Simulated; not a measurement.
## SiC: single-point calculation

The run: single-point calculation of SiC (Pmc2₁, 16 atoms in the cell). Method and program: DFT r2SCAN, scalar-relativistic, plane waves, PAW, no spin polarisation.

The structure derives from an entry of the Crystallography Open Database. It belongs to a series of runs on one base structure; here: the crystal opened by +0.50 A across the cut. Figures and captions count atoms from 1; the log counts them from 0 in places.

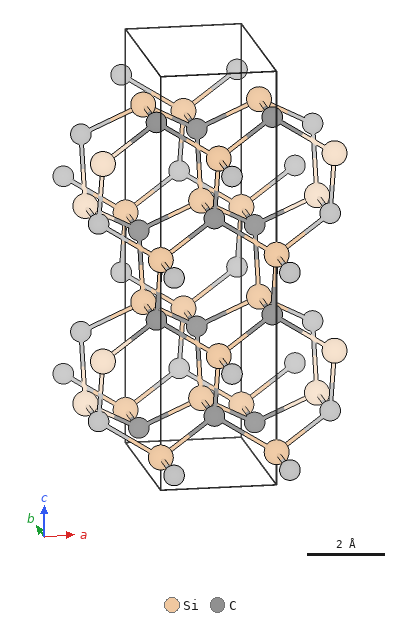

**Figure 1.** The structure (ball-and-stick view of the cell of the calculation, seen slightly off an axis; neighbours outside the cell are drawn fainter). An atom can appear more than once, as a periodic image.

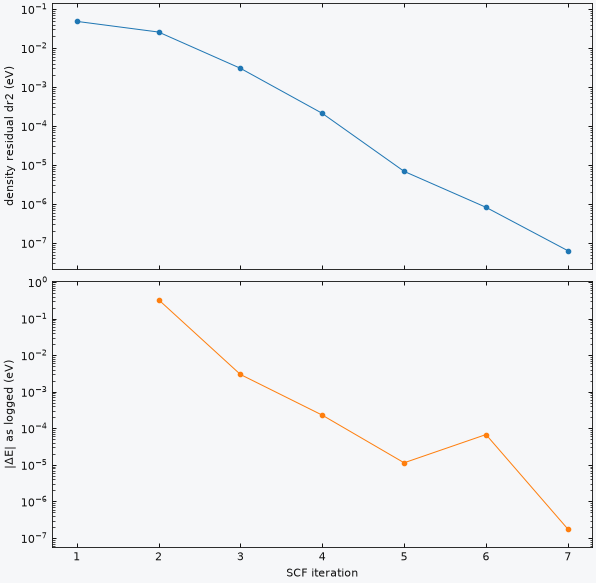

**Figure 2.** Convergence of the self-consistent field: density residual dr2 and size of the energy change against the SCF iteration. The residual falls at every step.

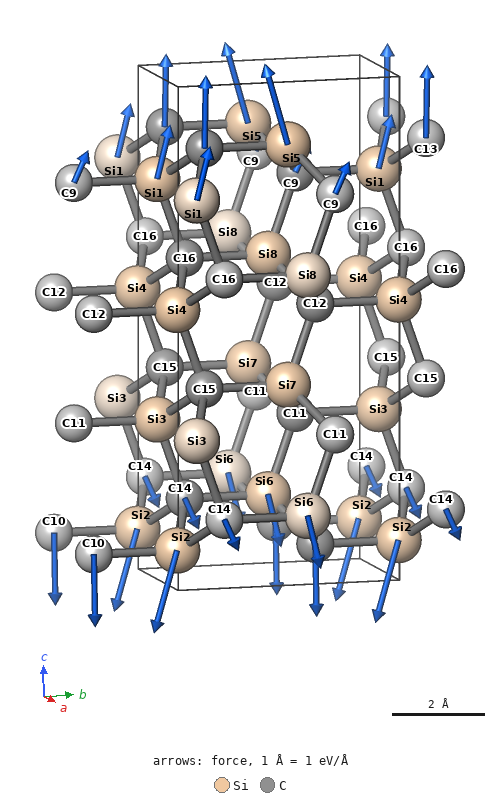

**Figure 3.** Forces on the atoms as blue arrows (ball-and-stick view of the cell of the calculation, seen slightly off an axis; neighbours outside the cell are drawn fainter; atoms are numbered from 1 in the order of the input); the smallest are left out. The largest act on Si2, Si5 (1.90 eV/Å); C10, C13 (1.63 eV/Å); Si1, Si6 (1.23 eV/Å); C9, C14 (0.79 eV/Å). The geometry is not a stationary point of this energy.

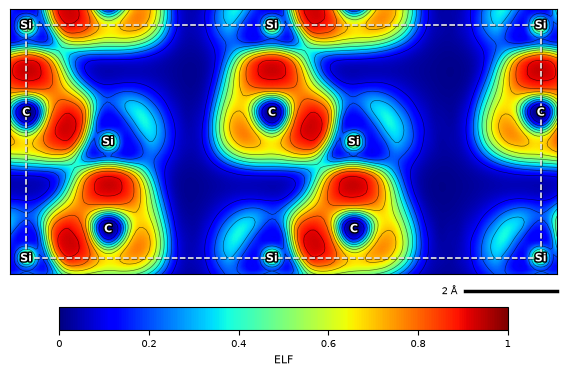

**Figure 4.** ELF on the (100) plane of the conventional cell. Atoms in the plane: Si and C. Si–C (1.88 Å): the ELF peaks at about 0.95 between the atoms (localised, shared-pair bonding). The fields are those of the smooth PAW valence density.

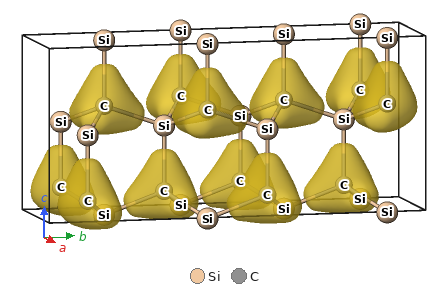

**Figure 5.** Isosurface of the valence electron density at 0.6 e/Å³ (yellow), seen slightly off an axis. Sticks mark near contacts. The outline is the cell set on symmetry axes. At this value the density breaks into separate islands; it holds about 45 % of the electrons treated as valence. On the grid the lowest density along these lines, outside the cores, is 0.71 e/Å³ (Si–C, 1.88 Å).

These pictures come from the run below.

**Input**
```yaml
crystal:
  lattice:
    - [1.5375975033, -2.6631969973, 0.0]
    - [0.0, 0.0, -5.0481668562]
    - [9.6585977217, 5.5763939947, 0.0]
  atoms:
    - { symbol: Si, position: [0.5, 0.9953971175, 0.7959734671] }
    - { symbol: Si, position: [0.0, 0.9953971175, 0.0795973467] }
    - { symbol: Si, position: [0.5, 0.9953971175, 0.3183893868] }
    - { symbol: Si, position: [0.0, 0.9953971175, 0.557181427] }
    - { symbol: Si, position: [1.0, 0.4953971175, 0.8755708139] }
    - { symbol: Si, position: [0.5, 0.4953971175, 0.1591946935] }
    - { symbol: Si, position: [1.0, 0.4953971175, 0.3979867336] }
    - { symbol: Si, position: [0.5, 0.4953971175, 0.6367787738] }
    - { symbol: C, position: [0.5, 0.6196028825, 0.7959734671] }
    - { symbol: C, position: [0.0, 0.6196028825, 0.0795973467] }
    - { symbol: C, position: [0.5, 0.6196028825, 0.3183893868] }
    - { symbol: C, position: [0.0, 0.6196028825, 0.557181427] }
    - { symbol: C, position: [1.0, 0.1196028825, 0.8755708139] }
    - { symbol: C, position: [0.5, 0.1196028825, 0.1591946935] }
    - { symbol: C, position: [1.0, 0.1196028825, 0.3979867336] }
    - { symbol: C, position: [0.5, 0.1196028825, 0.6367787738] }
basis:
  ecutwfc: 500
kpoints:
  mp_grid: { grid: [7, 5, 2] }
hamiltonian:
  xc: r2scan
scf:
  occupations: { method: gaussian, width: 0.05 }
output:
  forces: true
  stress: true
  eigenvalues: true
  write_density: true
  write_potential: true
  elf: true
  volumetric_format: npy
```

Launch command:
```bash
dft run input.yaml --threads 2 --pin off --max-ram 5120MiB --backend cpu --events-out ev --progress --plain --runs-dir out
```

**Output**
```
Engine: dft, aarch64-unknown-linux-gnu
Pseudopotentials: kind: paw
Pseudopotential: Si, paw, valence charge 4, recommended cutoff 500 eV (meta_gga), Si.paw
Pseudopotential: C, paw, valence charge 4, recommended cutoff 500 eV (meta_gga), C.paw
Functional definition: r2SCAN
  parameter k0 = 0.174
  parameter k1 = 0.065
  parameter a1 = 4.9479
  exchange = r2scan_x(k0 = k0, k1 = k1, a1 = a1)
  correlation = r2scan_c
Crystal: 16 atoms, lattice volume = 173.137 Å³
Basis set: ecut = 500 eV, 4417 PW (Γ), exchange–correlation on 96×160×360 points (64 copies of the dense FFT grid, shifted against one another)
Bands: 48, of which v1, the nominal top of the filled ones, is band 32 counted from 1 (31 counted from 0)
Symmetry: 4 space group operations
Space group: Pmc21 (ITA 26), of the structure as read, at distance tolerance 5.6e-5 Å
k-points: 24 of 70 (time reversal used)
Non-local potential: Si, projectors of the file, l = 0: 2, l = 1: 2, l = 2: 2
Non-local potential: C, projectors of the file, l = 0: 2, l = 1: 2, l = 2: 1
PAW form: soft (Blöchl's): semilocal exchange-correlation on the pseudo side does not see the compensation charge
PAW frozen core: Si, regenerated for the run's functional (the file was generated under x = pbe(κ = 0.804, μ = 0.2195149727645171), c = pbe(β = 0.06672455060314922))
PAW frozen core: C, regenerated for the run's functional (the file was generated under x = pbe(κ = 0.804, μ = 0.2195149727645171), c = pbe(β = 0.06672455060314922))
PAW one-centre angular grid: Si, 302 points (default); XC on 160 Gauss nodes
PAW one-centre angular grid: C, 302 points (default); XC on 239 of its mesh's 2573 points in the sphere
Initial density: superposition of atomic densities (neutral atoms: chi_scale 0, normalization atom), corrected by the library's trained network
Initial wavefunctions: pseudopotential atomic-orbital guess
Functional: x = r2scan, c = r2scan; τ floored in thin density (d = 2e-4 eV/Å³)
SCF iter   1: F=—  HF=-7128.389091 eV  |F-HF|=—  |Δ(HF+E_count)|=         —  Δρ=6.03e-3  dr2=4.83e-2  dr2_τ=1.45e0  ethr=1.77e-3  ⟨swp⟩=6.4  Hψ=5688  notcnv=0  defer=72
preconditioner: auto → Resta (q_TF=auto, 2.311 Å⁻¹)  ε∞=4.3  [insulator: Δε(μ)=2.106 eV  Ē_g=12.352 eV  σ=0.050 eV  W_gap=1.00  n_scr=28 (ndim 8)  ℏωp=22.6 eV  f_vac=0.000  D(μ)=0.00/eV (n_scr^D=0)  ε∞_Penn≈4.3]
SCF iter   2: F=—  HF=-7128.718335 eV  |F-HF|=—  |Δ(HF+E_count)|=   3.29e-1  Δρ=4.63e-3  dr2=2.57e-2  dr2_τ=3.45e-4  ethr=7.54e-5  ⟨swp⟩=2.1  Hψ=2268  notcnv=0  defer=230
SCF iter   3: F=—  HF=-7128.715361 eV  |F-HF|=—  |Δ(HF+E_count)|=   2.97e-3  Δρ=1.18e-3  dr2=3.02e-3  dr2_τ=3.06e-4  ethr=4.02e-5  ⟨swp⟩=2.0  Hψ=1843  notcnv=0  defer=230
SCF iter   4: F=—  HF=-7128.715132 eV  |F-HF|=—  |Δ(HF+E_count)|=   2.29e-4  Δρ=3.62e-4  dr2=2.11e-4  dr2_τ=1.03e-5  ethr=4.71e-6  ⟨swp⟩=2.4  Hψ=1609  notcnv=0  defer=230
SCF iter   5: F=—  HF=-7128.715144 eV  |F-HF|=—  |Δ(HF+E_count)|=   1.14e-5  Δρ=6.95e-5  dr2=6.85e-6  dr2_τ=4.65e-7  ethr=3.30e-7  ⟨swp⟩=2.0  Hψ=1650  notcnv=0  defer=230
SCF iter   6: F=—  HF=-7128.715211 eV  |F-HF|=—  |Δ(HF+E_count)|=   6.75e-5  Δρ=2.24e-5  dr2=8.20e-7  dr2_τ=7.23e-8  ethr=1.07e-8  ⟨swp⟩=2.0  Hψ=1690  notcnv=0  defer=230
SCF iter   7: F=-7128.715211 eV  HF=-7128.715211 eV  |F-HF|=7.39e-9  |Δ(HF+E_count)|=   1.76e-7  Δρ=6.51e-6  dr2=6.32e-8  dr2_τ=2.88e-9  ethr=1.56e-10  ⟨swp⟩=16.8  Hψ=9427  notcnv=0
SCF 1 converged in 7 iterations: F = -7128.715211 eV  dr2 = 6.32e-8
  greatest PAW one-centre occupation: 0.659 electrons in one spin orbital (limit 2), on the C atom at site 8 (counted from 0), in its partial waves of l = 0
SCF converged after 7 iterations
Free energy (F): -7128.715211 eV
Harris-Foulkes:  -7128.715211 eV  (|F-HF|=7.39e-9)
Internal energy: -7128.715211 eV  (E = F + TS)
E sigma→0 (E₀):  -7128.715211 eV
Fermi energy:    10.049923 eV
--- Per-component energies (eV) ---
  E_band       = 172.132103
  E_kinetic    = 1075.405329
  E_local      = -950.574096  (includes V_loc(G=0)·N_el)
  E_nonlocal   = 400.733715
  E_hartree    = 308.281907
  E_xc         = -806.041228
  E_vxc        = -942.572303  (∫ρ·V_xc dr)
  E_paw        = -4961.166105  (= ΣΔE_a)
  E_vpaw       = -71.845845  (= ΣTr[D̂ρ^β])
  E_aug_tail   = 0.000065  (compensation charges beyond the density's cutoff)
  E_vtau       = 44.417802  (kinetic-family band-sum trace: ∫τ·v_τ [+ j·A + Jᵃ·Aᵃ] dr)
  E_ewald      = -2194.545145
  E_core_change = -0.809654  (= ΣΔE_core)
  E_smearing   = -0.000000  (= −TS)
  E_closure    = 0.000000  (closes the sum)
  Σ components = -7128.715211   (vs F -7128.715211, Δ=0.00e0)
--- Forces (eV/Å), atoms counted from 1 ---
  atom   1  Si     1.03504502     0.59758352    -0.30295504
  atom   2  Si    -1.57908226    -0.91168357     0.52844654
  atom   3  Si     0.04834766     0.02791353     0.21450692
  atom   4  Si     0.06204881     0.03582390    -0.03570782
  atom   5  Si     1.57908226     0.91168357     0.52844654
  atom   6  Si    -1.03504502    -0.59758352    -0.30295504
  atom   7  Si    -0.06204881    -0.03582390    -0.03570782
  atom   8  Si    -0.04834766    -0.02791353     0.21450692
  atom   9  C      0.61993239     0.35791813    -0.32827597
  atom  10  C     -1.40905461    -0.81351806    -0.03073005
  atom  11  C      0.16538853     0.09548711    -0.01351269
  atom  12  C      0.12939856     0.07470829    -0.03175730
  atom  13  C      1.40905461     0.81351806    -0.03073005
  atom  14  C     -0.61993239    -0.35791813    -0.32827597
  atom  15  C     -0.12939856    -0.07470829    -0.03175730
  atom  16  C     -0.16538853    -0.09548711    -0.01351269
  max |Σ_I F_I| component: 2.92e-5 eV/Å
--- Stress (GPa, compression-positive) ---
      -10.561649      -5.798695       0.000000
       -5.798695      -3.865892       0.000000
        0.000000       0.000000      -0.508567
  P = ⅓ Tr σ = -4.9787 GPa (-49.787 kbar)
--- Band table (eV; the first three rows and the last of 24) ---
  k-point 0: bands = ["-7.3310", "-6.4735", "-5.8046", "-4.2629", "-3.7109", "-3.0360", "-2.3594", "-2.2416", "0.0185", "0.7512", "0.7668", "1.2210", "2.7945", "3.1376", "3.3544", "3.9354", "5.4993", "5.5057", "5.8245", "6.1399", "6.3762", "6.6101", "7.3625", "7.4087", "7.7237", "7.8277", "7.9368", "8.2084", "8.6706", "8.8335", "8.9563", "8.9803", "12.2639", "12.6756", "13.3598", "13.5759", "13.5852", "14.8018", "14.8328", "15.1380", "15.5731", "16.1286", "16.2109", "16.4083", "16.6134", "16.6606", "16.9120", "17.0355"]
  k-point 1: bands = ["-7.2700", "-6.7207", "-5.2924", "-4.7270", "-3.6808", "-3.1748", "-2.2328", "-2.0075", "0.0761", "0.5546", "0.9241", "1.1276", "2.5973", "2.7543", "3.4323", "4.3679", "5.5493", "5.7396", "5.9753", "6.1439", "6.4928", "6.8796", "6.8902", "7.1993", "7.6301", "7.7367", "8.1383", "8.2976", "8.5825", "8.6702", "8.7789", "8.9058", "12.3460", "12.8567", "13.2621", "13.8135", "14.0496", "14.4537", "14.6095", "15.2741", "15.9531", "16.2074", "16.4557", "16.4890", "16.5643", "16.6527", "16.7257", "16.8471"]
  k-point 2: bands = ["-7.1297", "-6.2788", "-5.6138", "-4.4422", "-4.0905", "-3.6712", "-2.9661", "-2.3902", "0.3927", "1.0444", "1.6130", "1.8426", "2.1671", "3.7833", "3.9893", "4.2798", "4.9561", "5.6607", "5.6942", "6.2827", "6.5124", "6.7440", "7.3748", "7.5179", "7.5221", "7.6248", "7.8771", "7.9527", "8.0290", "8.4418", "8.7877", "8.8275", "12.4608", "12.5306", "12.9837", "13.4322", "13.5470", "14.6042", "14.7789", "14.9078", "15.4821", "16.1457", "16.2282", "16.2763", "16.4391", "16.6396", "17.2420", "17.2853"]
  k-point 23: bands = ["-4.2908", "-3.8998", "-3.4987", "-3.3498", "-3.1784", "-2.8578", "-2.4355", "-2.1766", "0.5485", "0.5516", "0.8151", "0.9536", "1.2027", "1.3875", "1.7997", "2.1503", "4.0133", "4.5670", "4.8325", "5.1697", "5.3894", "5.4245", "5.8555", "5.8901", "6.1474", "6.3420", "6.4031", "6.8764", "6.9498", "7.0258", "7.4951", "7.6522", "12.2524", "12.5601", "12.9744", "13.3063", "13.4626", "13.5131", "13.9442", "14.2379", "14.6518", "15.0185", "15.2753", "15.3129", "15.7219", "15.9259", "16.0150", "16.2398"]
```

**Key numbers**

| quantity | value |
| --- | --- |
| outcome | converged |
| space group (tolerance 0.01 Å) | Pmc2₁ (26) |
| electrons treated | 64 |
| free energy | −7128.7152 eV |
| Fermi energy | 10.050 eV |
| gap on the k-point mesh | 2.14 eV |
| pressure | −4.98 GPa |
| largest force (length of the vector) | 1.898 eV/Å |
| hardware | 2 threads of Arm Neoverse V2, 24 GiB of memory available, shared host |
| wall time | 27 s (CPU time 52 s) |
| peak memory | 0.74 GiB |
